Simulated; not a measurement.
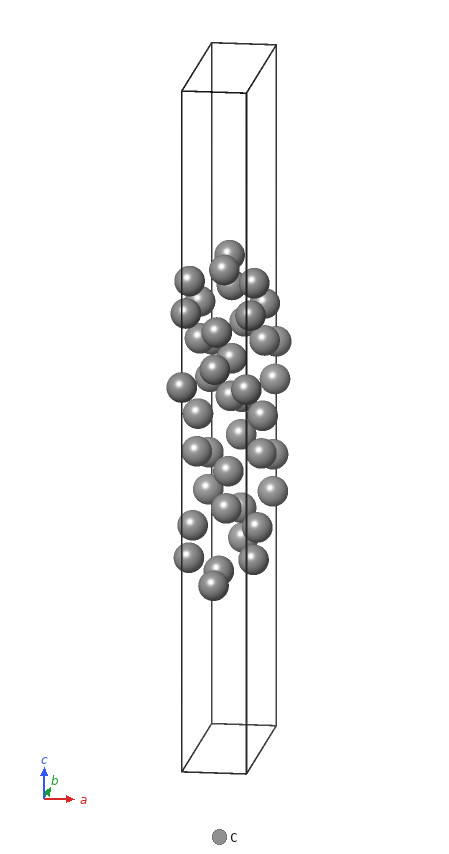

Crystal structure, spheres-only style, seen from the side at a slight tilt. The parallelepiped is the simulation cell.

C, a = 2.46 Å, b = 7.98 Å, c = 26.42 Å, α = 90.00°, β = 90.00°, γ = 90.00°.

Level of theory and settings: DFT PBE+D3(BJ), scalar-relativistic, plane waves, PAW, a kinetic-energy cutoff of 420 eV, k-grid 14×5×1, Gaussian smearing of 0.1 eV, no spin polarisation.

Question: Metal or not?

Answer: A semiconductor at this level, with a gap of 0.31 eV on the k-mesh (the true edges may lie between mesh points, so the gap can be somewhat smaller).

The model was built from a structure based on an entry of the Crystallography Open Database, from which, or from its relaxed cell, a slab was cut. The atoms were relaxed in a fixed cell with DFT PBE+D3(BJ), scalar-relativistic, plane waves, PAW.

Run time: the PBE+D3(BJ) relaxation behind this (26 atoms in its input) took 9.2 min on 4 threads of Intel Xeon 6975P-C (Granite Rapids), with a peak memory of 1.8 GiB. The host was shared, so the time is rough. The program was a development build.
